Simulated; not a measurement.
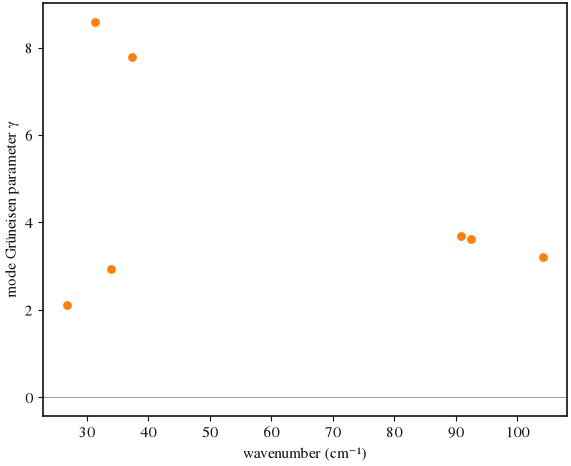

The plot gives the computed mode Grüneisen parameters against frequency for Sn, space group I4/mmm (No. 139).

Starting cell:
```yaml
crystal:
  lattice:
    - [-1.65013, 1.65013, 2.43537]
    - [1.65013, -1.65013, 2.43537]
    - [1.65013, 1.65013, -2.43537]
  atoms:
    - { symbol: Sn, position: [0.00000, 0.00000, 0.00000] }
```

Method: mode Grüneisen parameters, minus d ln(frequency) over d ln(volume), from cells at 0.98 and 1.02 times the rest volume with shape and atoms relaxed, modes matched by rank; plane waves with PAW datasets, Γ-centred k mesh. Level: PBEsol, no spin polarisation.

| setting | value |
| --- | --- |
| wave cutoff | 420 eV |
| k mesh | 20×20×20 |
| occupations | Fermi–Dirac |
| smearing width | 0.15 eV |
| phonon method | linear response |
| q mesh | 2×2×2 |

What range do the mode Grüneisen parameters cover, and does any mode soften under pressure?

They run from 2.10 to 8.58; none is negative, so every mode shown stiffens under compression.

Limits of the calculation: levels loosely converged; metal sensitive to the k mesh; vibrations at or below zero.

The computed values:

```json
{"at": "(0 0 -0.5)", "frequency (cm⁻¹)": "31.3", "γ": "8.58"}
{"at": "(0 0 -0.5)", "frequency (cm⁻¹)": "37.3", "γ": "7.79"}
{"at": "(0 0 -0.5)", "frequency (cm⁻¹)": "92.4", "γ": "3.62"}
{"at": "(0 -0.5 0)", "frequency (cm⁻¹)": "26.7", "γ": "2.10"}
{"at": "(0 -0.5 0)", "frequency (cm⁻¹)": "34.0", "γ": "2.94"}
{"at": "(0 -0.5 0)", "frequency (cm⁻¹)": "104.2", "γ": "3.20"}
{"at": "(-0.5 -0.5 -0.5)", "frequency (cm⁻¹)": "90.9", "γ": "3.69"}
```

Wall-clock times: PBEsol fixed-volume relaxation (2 runs), 18 to 38 s each on one thread of Intel Xeon Platinum 8488C (Sapphire Rapids); PBEsol cell relaxation, 90 s on one thread of Intel Xeon Platinum 8259CL (Skylake/Cascade Lake); PBEsol phonon run (3 runs), 3.9 to 4.3 min each on one thread of Intel Xeon Platinum 8488C (Sapphire Rapids). This isn't a like-for-like benchmark. The hosts were shared, and the program was a development build.
